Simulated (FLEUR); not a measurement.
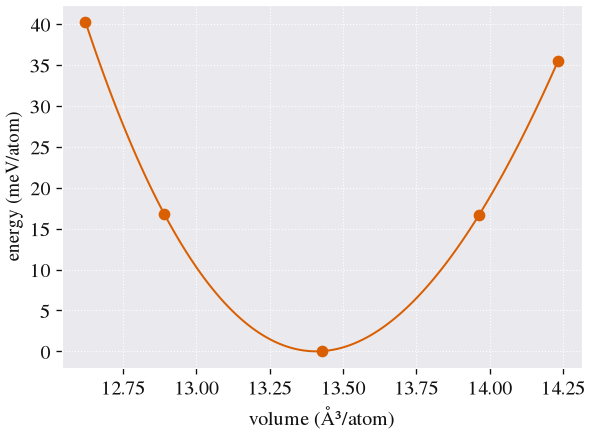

Plotted: energy against volume for AlIr, space group Pm-3m (No. 221).

The given structure:
```
Ir Al
1.0
     2.99455    0.00000    0.00000
     0.00000    2.99455    0.00000
     0.00000    0.00000    2.99455
Ir Al
1 1
Direct
  0.50000 0.50000 0.50000
  0.00000 0.00000 0.00000
```

Method: all-electron LAPW DFT, no spin polarisation; energies at scaled volumes of the given cell, shape and fractions fixed, counted from the fit's minimum, third-order Birch-Murnaghan fit (FLEUR MaX-R8.1 (later development tree)). Level: r2SCAN.

k mesh 9×9×9; occupations Fermi–Dirac; smearing width 0.05 eV; potentials all electron; program settings basis FLAPW, kmax 5.36 1/bohr.

This calculation gives: equilibrium volume 13.41 Å³/atom and bulk modulus 250 GPa.

Now the level changes from r2SCAN to LDA. Predict the effect.

The equilibrium volume falls from 13.41 to 13.07 Å³/atom (−2.5 %) and the bulk modulus rises from 250 to 258 GPa (+3.2 %).

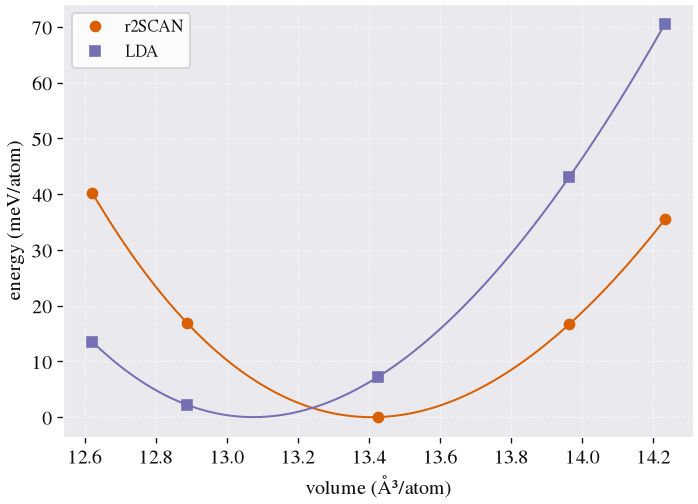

The two results together.

V0 and the bulk modulus come from third-order Birch–Murnaghan fits.
